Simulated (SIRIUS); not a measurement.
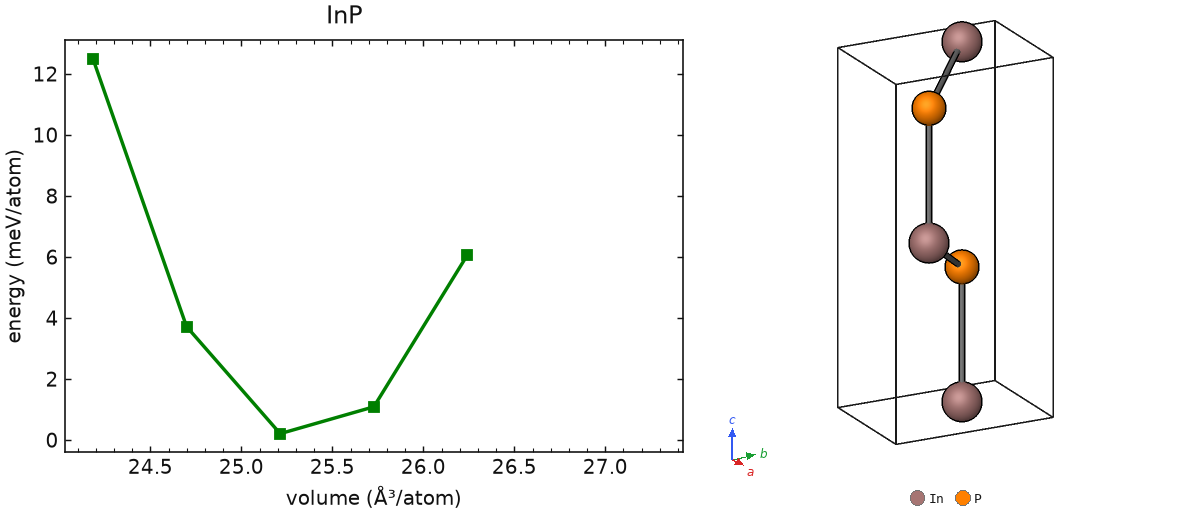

The plot gives the computed energy against volume for InP, space group P6_3mc (No. 186). The conventional cell is drawn beside the plot.

Starting cell:
```yaml
crystal:
  lattice:
    - [4.16811, 0.00000, 0.00000]
    - [-2.08406, 3.60969, 0.00000]
    - [0.00000, 0.00000, 6.83999]
  atoms:
    - { symbol: In, position: [0.33333, 0.66667, 0.00020] }
    - { symbol: In, position: [0.66667, 0.33333, 0.50020] }
    - { symbol: P, position: [0.33333, 0.66667, 0.37480] }
    - { symbol: P, position: [0.66667, 0.33333, 0.87480] }
```

Method: all-electron LAPW DFT, no spin polarisation; energies at scaled volumes of the given cell, shape and fractions fixed, counted from the fit's minimum, third-order Birch-Murnaghan fit (SIRIUS 7.12.0). Level: PBEsol.

- k mesh: 7×7×4
- occupations: Fermi–Dirac
- smearing width: 0.05 eV
- potentials: all electron FP LAPW
- program settings: basis apw+lo standard, gk cutoff 3.55 1/bohr, pw cutoff 20 1/bohr

The points at volume 26.76 Å³/atom and 27.27 Å³/atom are left out of the plot. What values does the calculation give there?

| volume (Å³/atom) | energy (meV/atom) |
| --- | --- |
| 26.76 | 14.39 |
| 27.27 | 26.14 |

Note: the atomic fractions, and in a volume scan the shape, are frozen while scaling, which makes layered, chain and framework solids too stiff.

A run of the PBEsol equation of state behind this (4 atoms in its input) needed 19 min on one thread of Arm Neoverse V1. The host was shared with other jobs, which can slow a run.
